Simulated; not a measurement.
# Hg: single points about a listed cell

How do energy, forces, pressure and gap of Hg change under further strains and shifts, swapped elements, other functionals? Each case is one self-consistent run.

Program: an electronic-structure code. Level of theory: DFT PBE, scalar-relativistic, plane waves, PAW. These are calculated values, not measurements.

### Step 1. The system as given

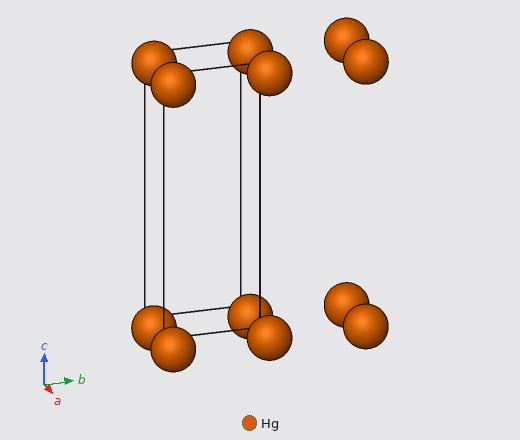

The starting structure, seen slightly off an axis (mercury orange). 2×2×1 cells are drawn. Atoms on the faces are drawn again on the opposite ones.

Cell or atoms stand a little off a more symmetric structure (R-3m at a tolerance of 0.3 Å), so results at this geometry aren't those of that ideal crystal.

Coordinates:

```cif
data_structure
_symmetry_space_group_name_H-M 'P 1'
_symmetry_Int_Tables_number 1
_cell_length_a 3.3835
_cell_length_b 3.3943
_cell_length_c 8.8203
_cell_angle_alpha 79.329
_cell_angle_beta 89.943
_cell_angle_gamma 60.137
_cell_volume 85.83
loop_
_atom_site_label
_atom_site_type_symbol
_atom_site_fract_x
_atom_site_fract_y
_atom_site_fract_z
_atom_site_occupancy
Hg1 Hg 0.50000 0.00000 0.00000 1
```

The structure comes from the Materials Project (structure only).

### Step 2. A change within the space group

The change: strain xx, yy, zz, yz, xz, xy = -3.6, -3.3, -1.9, +0.8, +0.8, +4.0 %.

File input.yaml:

```yaml
crystal:
  lattice:
    - [3.261647996, 0.1353394951, 0.028421294]
    - [1.7470124853, 2.9129058616, 0.0363038725]
    - [0.1559767989, 1.8805514797, 8.4682864367]
  atoms:
    - { symbol: Hg, position: [0.5, 0.0, 0.0] }
basis:
  ecutwfc: 420
kpoints:
  mp_grid: { grid: [10, 10, 4] }
hamiltonian:
  xc: pbe
scf:
  occupations: { method: gaussian, width: 0.02 }
output:
  forces: true
  stress: true
  eigenvalues: true
  populations: true
```

Started as:

```console
> dft run input.yaml --threads 1 --pin off --max-ram 1331MiB --backend cpu --events-out ev --progress --plain --runs-dir out
```

Log, cut to the lines that bear on the results:

```text
Warning: RAYON_NUM_THREADS=1 ignored (pool sized by the plan → 1); use --threads N
[...]
Pseudopotentials: kind: paw
Pseudopotential: Hg, paw, valence charge 20, recommended cutoff 420 eV (normal), Hg.paw
Functional definition: PBE
[...]
Crystal: 1 atoms, lattice volume = 78.312 Å³
Basis set: ecut = 420 eV, 1553 PW (Γ), exchange–correlation on 48×48×120 points (8 copies of the dense FFT grid, shifted against one another)
Bands: 14, of which v1, the nominal top of the filled ones, is band 10 counted from 1 (9 counted from 0)
Symmetry: 2 space group operations
Space group: P-1 (ITA 2), of the structure as read, at distance tolerance 4.3e-5 Å
k-points: 204 of 400
[...]
SCF iter   1: F=—  HF=-13813.330456 eV  |F-HF|=—  |Δ(HF+E_count)|=         —  Δρ=1.57e-3  dr2=2.93e-3  ethr=1.77e-3  ⟨swp⟩=5.4  Hψ=14987  notcnv=0
[...]
SCF iter   6: F=-13813.331252 eV  HF=-13813.331252 eV  |F-HF|=3.51e-10  |Δ(HF+E_count)|=   4.32e-9  Δρ=9.01e-7  dr2=3.73e-10  ethr=6.14e-11  ⟨swp⟩=2.2  Hψ=10475  notcnv=0
[...]
SCF converged after 6 iterations
Free energy (F): -13813.331252 eV
[...]
E sigma→0 (E₀):  -13813.331252 eV
Fermi energy:    1.736506 eV
[...]
--- Forces (eV/Å), atoms counted from 1 ---
  atom   1  Hg     0.00000000     0.00000000     0.00000000
[...]
--- Stress (GPa, compression-positive) ---
        1.058174      -0.278945       0.006840
       -0.278945       1.087887       0.005741
        0.006840       0.005741      -0.000893
  P = ⅓ Tr σ = 0.7151 GPa (7.151 kbar)
--- Band table (eV; the first three rows and the last of 204) ---
  k-point 0: bands = ["-112.5389", "-60.9981", "-60.9723", "-60.9675", "-5.4983", "-4.8481", "-4.4334", "-4.1169", "-4.0336", "-3.7425", "2.3482", "5.0432", "9.4982", "10.7596"]
[...]
--- Löwdin populations: 1 site ---
  site symbol       q [e]
     0     Hg     19.8983
  spilling = 0.005085 (of n_electrons = 20.000000)
```

Run time: 21 s. Hardware: 1 thread of an Arm CPU, shared host; peak memory 0.44 GiB.

Site by site:

```
atom  Löwdin electrons
 Hg1             19.90
```

### Step 3. Substitution of an element, cell strained: Hg → Cd, first probe

The change: Cd takes all sites of Hg, and lengths are scaled by 1.055 as a first guess of the size; strain xx, yy, zz, yz, xz, xy = +4.9, +4.9, +4.9, +0.0, +0.0, +0.0 %.

File input.yaml:

```yaml
crystal:
  lattice:
    - [3.7446235939, 0.0, 0.0]
    - [1.8705237432, 3.2578380225, 0.0]
    - [0.0097083427, 2.0787037575, 9.5378658121]
  atoms:
    - { symbol: Cd, position: [0.5, 0.0, 0.0] }
basis:
  ecutwfc: 420
kpoints:
  mp_grid: { grid: [6, 6, 2] }
hamiltonian:
  xc: pbe
scf:
  occupations: { method: gaussian, width: 0.1 }
output:
  forces: true
  stress: true
  eigenvalues: true
```

Started as:

```console
> dft run input.yaml --threads 1 --pin off --max-ram 1331MiB --backend cpu --events-out ev --progress --plain --runs-dir out
```

Log, cut to the lines that bear on the results:

```text
Warning: RAYON_NUM_THREADS=1 ignored (pool sized by the plan → 1); use --threads N
[...]
Pseudopotentials: kind: paw
Pseudopotential: Cd, paw, valence charge 20, recommended cutoff 420 eV (normal), Cd.paw
Functional definition: PBE
[...]
Crystal: 1 atoms, lattice volume = 116.356 Å³
Basis set: ecut = 420 eV, 2301 PW (Γ), exchange–correlation on 54×54×144 points (8 copies of the dense FFT grid, shifted against one another)
Bands: 14, of which v1, the nominal top of the filled ones, is band 10 counted from 1 (9 counted from 0)
Symmetry: 2 space group operations
Space group: P-1 (ITA 2), of the structure as read, at distance tolerance 4.9e-5 Å
k-points: 40 of 72
[...]
SCF iter   1: F=—  HF=-8253.901546 eV  |F-HF|=—  |Δ(HF+E_count)|=         —  Δρ=1.00e-3  dr2=2.39e-3  ethr=1.77e-3  ⟨swp⟩=5.1  Hψ=2816  notcnv=0
[...]
SCF iter   6: F=-8253.902066 eV  HF=-8253.902066 eV  |F-HF|=1.79e-9  |Δ(HF+E_count)|=   7.01e-8  Δρ=6.20e-7  dr2=3.29e-10  ethr=1.82e-10  ⟨swp⟩=2.9  Hψ=2424  notcnv=0
[...]
SCF converged after 6 iterations
Free energy (F): -8253.902066 eV
[...]
E sigma→0 (E₀):  -8253.902066 eV
Fermi energy:    -0.191722 eV
[...]
--- Forces (eV/Å), atoms counted from 1 ---
  atom   1  Cd     0.00000000     0.00000000     0.00000000
[...]
--- Stress (GPa, compression-positive) ---
       -0.534299       0.000207      -0.000003
        0.000207      -0.537858      -0.000007
       -0.000003      -0.000007      -0.000409
  P = ⅓ Tr σ = -0.3575 GPa (-3.575 kbar)
--- Band table (eV; the first three rows and the last of 40) ---
  k-point 0: bands = ["-102.4937", "-63.5714", "-63.5402", "-63.5398", "-8.4896", "-8.4035", "-8.3978", "-8.2998", "-8.2984", "-4.3583", "0.6010", "2.8216", "6.2158", "7.0251"]
[...]
```

It took 6 s on 1 thread of an Arm CPU, shared host; peak memory 0.36 GiB.

### Step 4. Substitution of an element, cell strained: Hg → Cd

input.yaml, as its differences from that of step 3:

```diff
@@ -10,3 +10,3 @@
 kpoints:
-  mp_grid: { grid: [6, 6, 2] }
+  mp_grid: { grid: [8, 8, 4] }
 hamiltonian:
@@ -14,3 +14,3 @@
 scf:
-  occupations: { method: gaussian, width: 0.1 }
+  occupations: { method: gaussian, width: 0.02 }
 output:
@@ -19 +19,2 @@
   eigenvalues: true
+  populations: true
```

Started as:

```console
> dft run input.yaml --threads 1 --pin off --max-ram 1331MiB --backend cpu --events-out ev --progress --plain --runs-dir out
```

Log, cut to the lines that bear on the results:

```text
Warning: RAYON_NUM_THREADS=1 ignored (pool sized by the plan → 1); use --threads N
[...]
Pseudopotentials: kind: paw
Pseudopotential: Cd, paw, valence charge 20, recommended cutoff 420 eV (normal), Cd.paw
Functional definition: PBE
[...]
Crystal: 1 atoms, lattice volume = 116.356 Å³
Basis set: ecut = 420 eV, 2301 PW (Γ), exchange–correlation on 54×54×144 points (8 copies of the dense FFT grid, shifted against one another)
Bands: 14, of which v1, the nominal top of the filled ones, is band 10 counted from 1 (9 counted from 0)
Symmetry: 2 space group operations
Space group: P-1 (ITA 2), of the structure as read, at distance tolerance 4.9e-5 Å
k-points: 132 of 256
[...]
SCF iter   1: F=—  HF=-8253.898730 eV  |F-HF|=—  |Δ(HF+E_count)|=         —  Δρ=1.02e-3  dr2=2.48e-3  ethr=1.77e-3  ⟨swp⟩=5.4  Hψ=10249  notcnv=0
[...]
SCF iter   6: F=-8253.899249 eV  HF=-8253.899249 eV  |F-HF|=1.82e-9  |Δ(HF+E_count)|=   6.44e-8  Δρ=6.08e-7  dr2=3.23e-10  ethr=1.78e-10  ⟨swp⟩=2.8  Hψ=7791  notcnv=0
[...]
SCF converged after 6 iterations
Free energy (F): -8253.899249 eV
[...]
E sigma→0 (E₀):  -8253.899249 eV
Fermi energy:    -0.271843 eV
[...]
--- Forces (eV/Å), atoms counted from 1 ---
  atom   1  Cd     0.00000000     0.00000000     0.00000000
[...]
--- Stress (GPa, compression-positive) ---
       -0.518036       0.000188       0.000002
        0.000188      -0.521053       0.000001
        0.000002       0.000001      -0.000417
  P = ⅓ Tr σ = -0.3465 GPa (-3.465 kbar)
--- Band table (eV; the first three rows and the last of 132) ---
  k-point 0: bands = ["-102.4925", "-63.5700", "-63.5391", "-63.5388", "-8.4883", "-8.4026", "-8.3970", "-8.2985", "-8.2971", "-4.3578", "0.6014", "2.8218", "6.2161", "7.0254"]
[...]
--- Löwdin populations: 1 site ---
  site symbol       q [e]
     0     Cd     19.9226
  spilling = 0.003869 (of n_electrons = 20.000000)
```

It took 22 s on 1 thread of an Arm CPU, shared host; peak memory 0.45 GiB.

Site by site:

```
atom  Löwdin electrons
 Cd1             19.92
```

### Step 5. Functional and cell changed: r2SCAN

Against the listed cell: strain xx, yy, zz, yz, xz, xy = -1.8, -1.8, -1.8, +0.0, +0.0, +0.0 %.

File input.yaml:

```yaml
crystal:
  lattice:
    - [3.3229906221, 0.0, 0.0]
    - [1.6599085866, 2.8910155922, 0.0]
    - [0.0086152135, 1.8446481786, 8.4639317821]
  atoms:
    - { symbol: Hg, position: [0.5, 0.0, 0.0] }
basis:
  ecutwfc: 500
kpoints:
  mp_grid: { grid: [10, 10, 4] }
hamiltonian:
  xc: r2scan
scf:
  occupations: { method: gaussian, width: 0.02 }
output:
  forces: true
  stress: true
  eigenvalues: true
  write_density: true
  write_potential: true
  elf: true
  volumetric_format: npy
```

Started as:

```console
> dft run input.yaml --threads 1 --pin off --max-ram 1331MiB --backend cpu --events-out ev --progress --plain --runs-dir out
```

Log, cut to the lines that bear on the results:

```text
Warning: RAYON_NUM_THREADS=1 ignored (pool sized by the plan → 1); use --threads N
[...]
Pseudopotentials: kind: paw
Pseudopotential: Hg, paw, valence charge 20, recommended cutoff 500 eV (meta_gga), Hg.paw
Functional definition: r2SCAN
[...]
Crystal: 1 atoms, lattice volume = 81.311 Å³
Basis set: ecut = 500 eV, 2027 PW (Γ), exchange–correlation on 100×100×256 points (64 copies of the dense FFT grid, shifted against one another)
Bands: 14, of which v1, the nominal top of the filled ones, is band 10 counted from 1 (9 counted from 0)
Symmetry: 2 space group operations
Space group: P-1 (ITA 2), of the structure as read, at distance tolerance 4.3e-5 Å
k-points: 204 of 400
[...]
SCF iter   1: F=—  HF=-13827.595460 eV  |F-HF|=—  |Δ(HF+E_count)|=         —  Δρ=4.45e-3  dr2=2.45e-2  dr2_τ=8.98e-4  ethr=1.77e-3  ⟨swp⟩=5.6  Hψ=15545  notcnv=0
[...]
SCF iter   6: F=-13827.591639 eV  HF=-13827.591639 eV  |F-HF|=6.17e-8  |Δ(HF+E_count)|=   4.85e-6  Δρ=6.54e-6  dr2=2.79e-8  dr2_τ=1.01e-9  ethr=5.00e-10  ⟨swp⟩=8.3  Hψ=21452  notcnv=0
[...]
WARN: The output density's exchange-correlation potential varies sharply where the density is thin. Do not read a vacuum level from v_tot or v_xc, or from such a field of the output density. On a cell that repeats whose density bears no net charge and no dipole along the vacuum's axis use [...]
SCF converged after 6 iterations
Free energy (F): -13827.591639 eV
[...]
E sigma→0 (E₀):  -13827.591639 eV
Fermi energy:    1.341059 eV
[...]
--- Forces (eV/Å), atoms counted from 1 ---
  atom   1  Hg     0.00000000     0.00000000     0.00000000
[...]
--- Stress (GPa, compression-positive) ---
        0.218207       0.001445      -0.000001
        0.001445       0.193538      -0.000002
       -0.000001      -0.000002      -0.000719
  P = ⅓ Tr σ = 0.1370 GPa (1.370 kbar)
--- Band table (eV; the first three rows and the last of 204) ---
  k-point 0: bands = ["-115.2418", "-63.0855", "-63.0605", "-63.0602", "-5.9116", "-5.2829", "-5.2616", "-4.7606", "-4.7561", "-4.1945", "2.2898", "5.1795", "9.7618", "10.8404"]
[...]
```

Run time: 63 s. Hardware: 1 thread of an Arm CPU, shared host; peak memory 0.66 GiB.

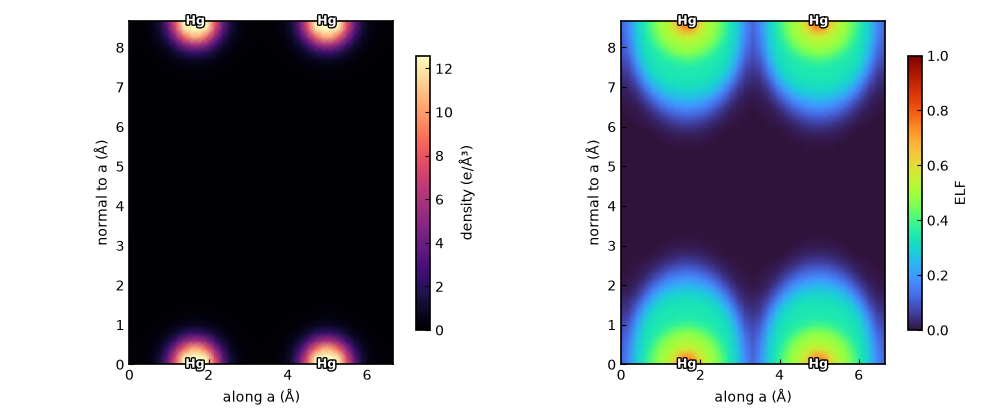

Density (left) and ELF (right) in a lattice plane of the grid's cell (edges 3.32 and 8.66 Å, at 0.000 of the third edge), which holds Hg. Only atoms in the plane are labelled; the density scale stops at 12.59 e/Å³. Both are smooth fields of the valence electrons: close to the nuclei they are not physical.

(Continued in part 2 of 2.)
